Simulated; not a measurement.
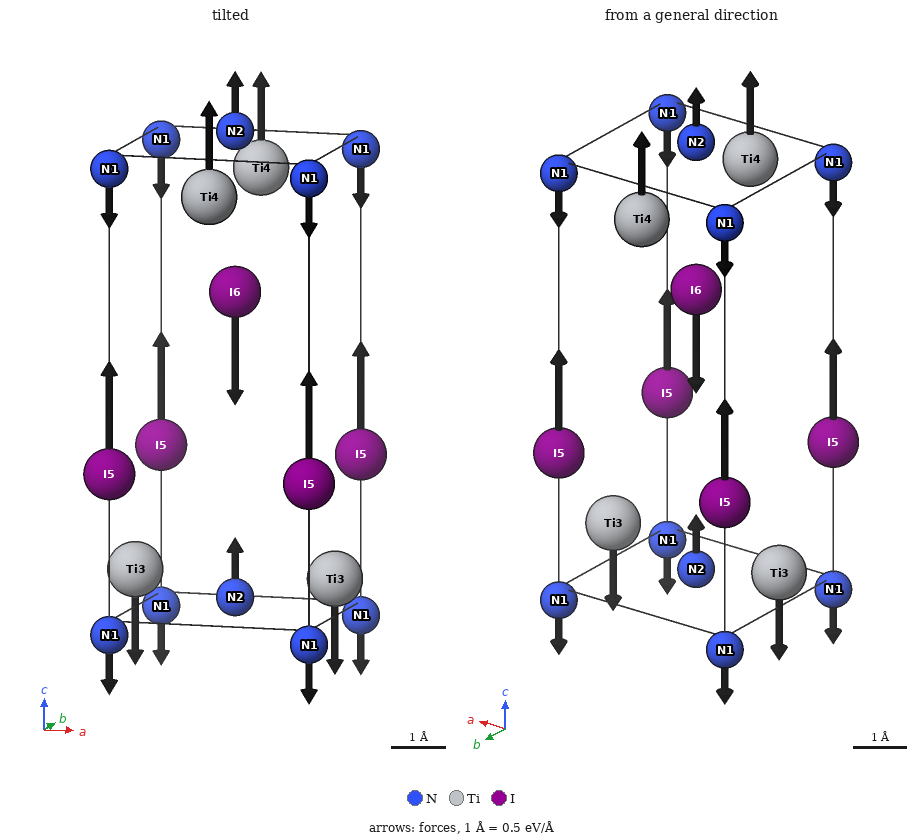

Figure: spheres-only view slightly off an axis and from a general direction. The wireframe shows the simulation cell. The arrows are the computed forces on the atoms.

System: TiIN. Method used: DFT, PAW plane waves, HSE06. It ran with cutoff 420 eV, a 6×6×2 sampling of the Brillouin zone, Fermi-Dirac smearing of 0.011 eV, no spin polarisation.

Question: Do the forces show a relaxed structure?

Answer: No. The atoms still feel forces of up to about 0.86 eV/Å, far above a usual threshold of 0.01 to 0.03 eV/Å.

Question: Name the atom under the greatest force.

Answer: I5 and I6, about 0.86 eV/Å.

Question: Give the mean magnitude of the force by element.

Answer: Mean magnitudes: about Ti 0.67 eV/Å, I 0.86 eV/Å, N 0.41 eV/Å.

Shown is a structure as deposited in the Crystallography Open Database, scaled to 97.6 % of the listed volume, as it stood before any relaxation. It was run through an electronic-structure code as a DFT input.

Run time: a run of the calculation behind this (6 atoms in its input) took 4.7 min on 2 threads of Intel Xeon 6975P-C (Granite Rapids), with a peak memory of 3.7 GiB. The host was shared with other jobs. The program was a development build.
